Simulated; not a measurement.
## Geometry relaxation, with input and output: C$_{24}$H (part 4 of 4)

Continued. System: C$_{24}$H (slab, 25 atoms in the cell). Method: DFT PBE+D3(BJ), scalar-relativistic, plane waves, PAW; cutoff 420 eV, 6×6×1 k-mesh, Gaussian smearing of 0.05 eV, collinear spins. The structure derives from an entry of the Crystallography Open Database. The run did not end well. The input holds or restrains some coordinates. It belongs to a series of runs on one base structure; here: H put near a bridge C-C site.

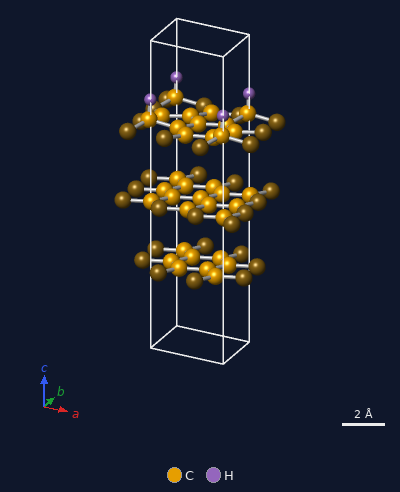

**Figure 1.** The geometry at step 8 of the log (ball-and-stick view of the cell of the calculation, with the vacuum cut short, seen slightly off an axis; neighbours outside the cell are drawn fainter).

## Input file
```yaml
crystal:
  lattice:
    - [4.9300990165, 0.0, 0.0]
    - [-2.4650495082, 4.2695909914, 0.0]
    - [0.0, 0.0, 25.69871234]
  atoms:
    - { symbol: C, position: [0.8333333333, 0.6666666667, 0.3307558716] }
    - { symbol: C, position: [0.8333333333, 0.1666666667, 0.3307558716] }
    - { symbol: C, position: [0.3333333333, 0.6666666667, 0.3307558716] }
    - { symbol: C, position: [0.3333333333, 0.1666666667, 0.3307558716] }
    - { symbol: C, position: [0.6666666667, 0.3333333333, 0.330818521] }
    - { symbol: C, position: [0.6666666667, 0.8333333333, 0.330818521] }
    - { symbol: C, position: [0.1666666667, 0.3333333333, 0.330818521] }
    - { symbol: C, position: [0.1666666667, 0.8333333333, 0.330818521] }
    - { symbol: C, position: [0.1666666667, 0.8333333333, 0.4610562199] }
    - { symbol: C, position: [0.1666666667, 0.3333333333, 0.4610562199] }
    - { symbol: C, position: [0.6666666667, 0.8333333333, 0.4610562199] }
    - { symbol: C, position: [0.6666666667, 0.3333333333, 0.4610562199] }
    - { symbol: C, position: [0.0, 0.5, 0.4611188691] }
    - { symbol: C, position: [0.0, 0.0, 0.4611188691] }
    - { symbol: C, position: [0.5, 0.5, 0.4611188691] }
    - { symbol: C, position: [0.5, 0.0, 0.4611188691] }
    - { symbol: C, position: [0.5, 0.0, 0.5913565681] }
    - { symbol: C, position: [0.5, 0.5, 0.5913565681] }
    - { symbol: C, position: [0.0, 0.0, 0.5913565681] }
    - { symbol: C, position: [0.0, 0.5, 0.5913565681] }
    - { symbol: C, position: [0.3333333333, 0.6666666667, 0.5914192174] }
    - { symbol: C, position: [0.3333333333, 0.1666666667, 0.5914192174] }
    - { symbol: C, position: [0.8333333333, 0.6666666667, 0.5914192174] }
    - { symbol: C, position: [0.8333333333, 0.1666666667, 0.5914192174] }
    - { symbol: H, position: [-0.0670644391, 0.0915308399, 0.62410568], spin: 1.0 }
basis:
  ecutwfc: 420
kpoints:
  mp_grid: { grid: [6, 6, 1] }
hamiltonian:
  xc: pbe
  dispersion: d3bj
scf:
  occupations: { method: gaussian, width: 0.05 }
output:
  forces: true
  eigenvalues: true
  populations: true
  write_density: true
  write_potential: true
  elf: true
  volumetric_format: npy
magnetization:
  spin_polarized: true
relax:
  adjacent_minimum: "off"
  f_tol: 0.02
  max_steps: 70
  constraints: [{ sites: [0, 1, 2, 3, 4, 5, 6, 7] }]
efield:
  axis: 3
  dipole_correction: true
  ramp_width: 0.04
```

Launch command:
```bash
dft run input.yaml --threads 4 --pin off --max-ram 10240MiB --backend cpu --events-out ev --progress --plain --runs-dir out
```

## Outcome

```csv
quantity,value
outcome,stopped at the time limit
hardware,"4 threads of Arm Neoverse V2, 24 GiB of memory available, shared host"
wall time,11 min (CPU time 43 min)
peak memory,1.9 GiB
```

## What went wrong

The run was cut off by its time limit, so the output is incomplete. Warnings of the run: starting moments were lost or changed.
